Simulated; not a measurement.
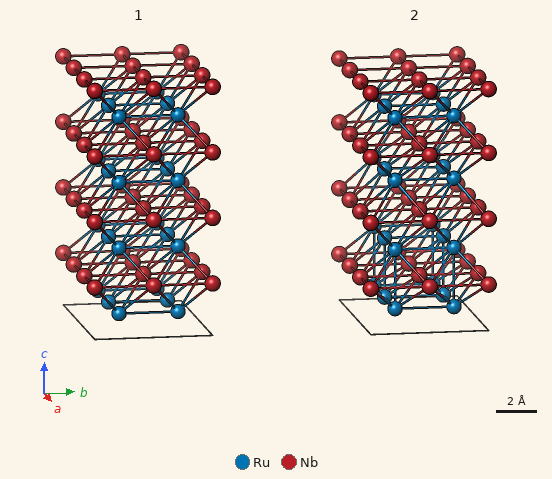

Two geometries of a slab of composition NbRu (cut from the P4/mmm phase), drawn at one scale. One is the start of a relaxation, the other its converged end. The picture is a ball-and-stick view of the 3 × 2 repeat of the cell, outlined in the plane, without the vacuum, seen slightly off an axis.

Computed with an electronic-structure code, DFT PBE, scalar-relativistic, plane waves, PAW. Set-up: plane-wave cutoff 420 eV; k-point mesh 11 × 11 × 1; occupations gaussian; smearing width 0.1 eV; no spin polarisation; dipole correction; atoms relaxed in a fixed cell; force threshold 0.02 eV/Å; at most 60 steps.

Which of the two is the end point?

Structure 2 is the relaxed one. Case: (0 0 1) slab, atoms relaxed. The slab is the (0 0 1) face of NbRu. After 5 geometry steps the energy has fallen by 0.453 eV per cell of the calculation. Largest force component: 2 eV/Å at the start, 0.0039 eV/Å at the end. The atom that moves furthest relative to the layer's centre is a Ru atom (0.26 Å along the normal (+c)). Largest moves by element: Ru 0.26 Å, Nb 0.12 Å. The cell doesn't change. Near-neighbour distances that change, for instance: Ru–Ru 3.417 → 3.084 Å, Nb–Ru 2.756 → 2.574 Å, Nb–Ru 2.756 → 2.859 Å, Nb–Ru 2.756 → 2.670 Å.

Timing: the PBE relaxation behind this (8 atoms in its input) needed 2.9 min of wall time on one thread (processor not recorded). The program was a development build.
